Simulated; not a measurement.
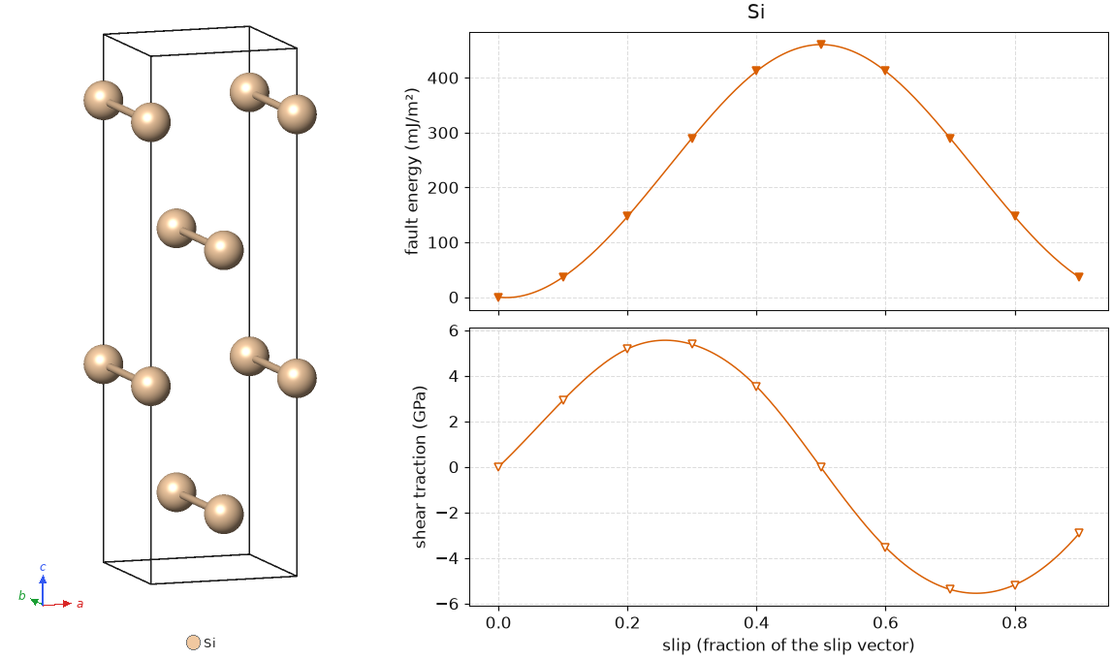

Plotted: fault energy and shear traction against slip for Si, space group P6/mmm (No. 191). The cell is drawn beside the plot.

Structure:
```xyz
4
Lattice="1.3145 -2.2768 0.0000 0.0000 0.0000 -2.4938 7.8870 4.5536 0.0000" Properties=species:S:1:pos:R:3 pbc="T T T"
Si    6.9011    3.9844    0.0000
Si    1.6431   -0.5692    0.0000
Si    2.9576    1.7076    0.0000
Si    5.5866    1.7076    0.0000
```

Computed with an electronic-structure code: rigid slide of a crystal across a plane by tilting cell vector c, one fault a cell, unrelaxed, by plane-wave density functional theory with PAW datasets, free energies less that of the undisturbed cell; scalar-relativistic. Level: r2SCAN, no spin polarisation.

- wave cutoff: 500 eV
- k mesh: 22×23×7
- occupations: Gaussian
- smearing width: 0.15 eV
- k shift: (0, 0, 0) (mesh steps)
- start: relaxed
- height of the cut: 0 (fraction of cell vector c)
- slip vector: (1, 0) (multiples of cell vectors a and b)

The points at slip 0.6, 0.7, 0.8 and 0.9 follow from computed ones by symmetry.

**How high is the barrier to slip, and is there a metastable fault?**

The highest fault energy among the points, a lower bound to the barrier to rigid slip along this vector, is 460 mJ/m² at slip 0.5; no local minimum, hence no metastable fault, shows among the points.

**Read off the course of the shear traction.**

It goes from 0.00 GPa at slip 0.0 to −2.92 GPa at 0.9, not monotonically, with a high of 5.38 GPa at 0.3 and a low of −5.38 GPa at 0.7.

**What does the calculation give for the spacing at cut?**

2.28 Å.

Run times: 6 of the runs behind this (r2SCAN single point; inputs of 4 atoms) took 16 to 27 s of wall time each (median 19 s), on 2 threads of AMD EPYC 9R45 (Zen 5). Launch command: `dft run input.yaml --threads 2 --pin off --max-ram 5120MiB --backend cpu --events-out ev --progress --plain --runs-dir out`. The hosts were shared, so the times are rough. The program was a development build.
